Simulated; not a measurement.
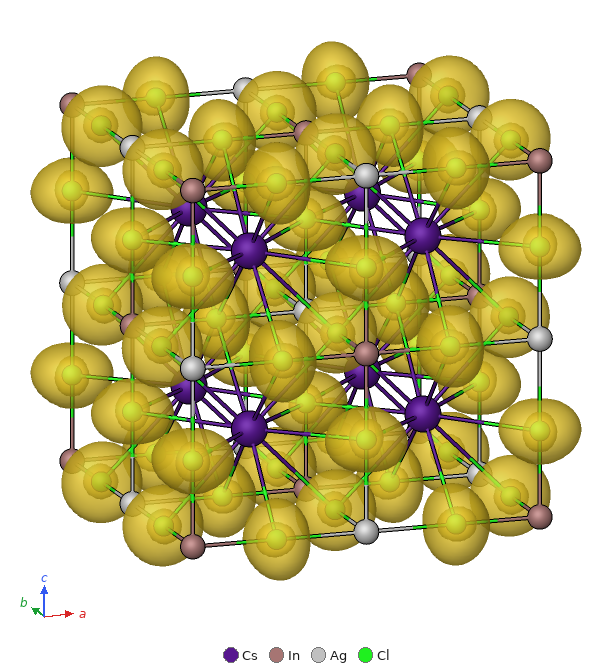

Figure. Cs₂InAgCl₆. Isosurface of the ELF at 0.8 (yellow), seen slightly off an axis. Core shells and regions of very low density are left out. Sticks mark near contacts.

Space group Fm-3m.

Level of theory: DFT r2SCAN, scalar-relativistic, plane waves, PAW.

Core electrons are frozen (PAW), and the valence fields are smoothed inside the atomic spheres.

### Where are the electrons localised?

The ELF exceeds this value in 24 regions wrapped around Cl (the valence shell of each), counted in one cell of 40 atoms. Regions shared between cells count once.

Values along some short contacts:
In–Cl (2.54 Å): the ELF peaks at about 0.85 in the valence shell of Cl, 0.8 Å from its nucleus, and is about 0.35 at the midpoint. Ag–Cl (2.72 Å): the ELF peaks at about 0.85 in the valence shell of Cl, 0.7 Å from its nucleus, and drops to about 0.10 between the two atoms: no shared electron pair shows on this line.

Timing: the r2SCAN cell relaxation behind this (10 atoms in its input) took 18 s of wall time on 8 threads of Intel Xeon Platinum 8488C (Sapphire Rapids), with a peak memory of 2.3 GiB. The host was shared, and the program was a development build.
